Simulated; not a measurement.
CdS

Input file:

```
crystal:
  lattice:
    - [4.0976668513, 0.0, 0.0]
    - [-2.0488334257, 3.5486835895, 0.0]
    - [0.0, 0.0, 3.8283122367]
  atoms:
    - { symbol: Cd, position: [0.0, 0.0, 0.5307944175] }
    - { symbol: S, position: [0.6666666667, 0.3333333333, 0.3462055825] }
basis:
  ecutwfc: 420
kpoints:
  mp_grid: { grid: [6, 6, 8] }
hamiltonian:
  xc: pbe
  dispersion: d3bj
scf:
  occupations: { method: gaussian, width: 0.05 }
output:
  forces: true
  stress: true
  eigenvalues: true
  write_density: true
  write_potential: true
  elf: true
  volumetric_format: npy
```

Command:

```sh
dft run input.yaml --threads 1 --pin off --max-ram 2560MiB --backend cpu --events-out ev --progress --plain --runs-dir out
```

Below, planes, directions and counts refer to the conventional cell (a = 4.10 Å, b = 4.10 Å, c = 3.83 Å, α = 90.00°, β = 90.00°, γ = 120.00°).

Space group P3m1; a cell that goes back to a database of computed crystals (as listed there, or changed since), not necessarily the ambient phase.

These are results of DFT PBE+D3(BJ), scalar-relativistic, plane waves, PAW, not measurements.

Question: What can the converged valence pseudo-density and electron localisation function tell about the bonding?

Answer: Cd–S (2.47 Å): the density is about 0.47 e/Å³ at the midpoint; the ELF peaks at about 0.85 in the valence shell of S, 0.8 Å from its nucleus, and is about 0.35 at the midpoint.

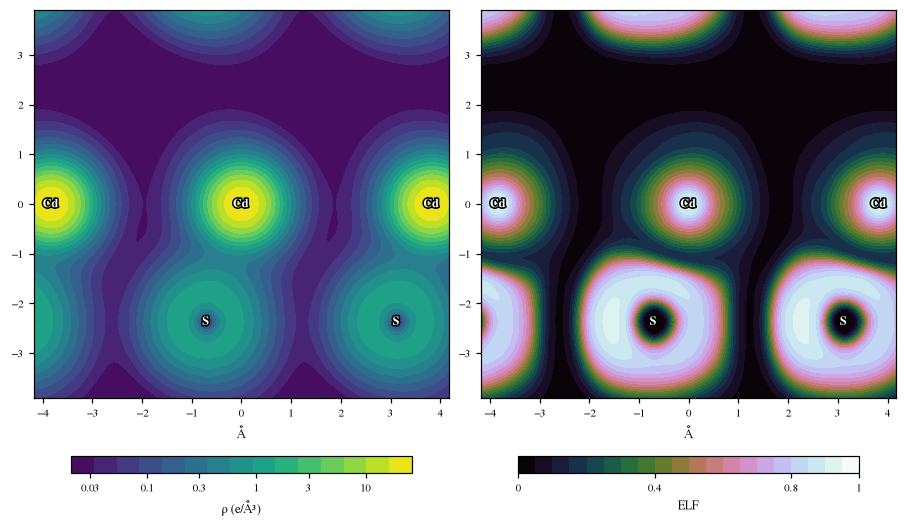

Computed valence pseudo-density and electron localisation function on the (110) plane of the conventional cell, in this order. 

The density is the valence pseudo-density of a PAW calculation; it isn't the true density close to the nuclei.

Cost: the PBE+D3(BJ) single point behind this (2 atoms in its input) took 4.8 s (wall time) on one thread of Arm Neoverse V1, with a peak memory of 0.33 GiB. The host was shared, so the time is rough. The program was a development build.
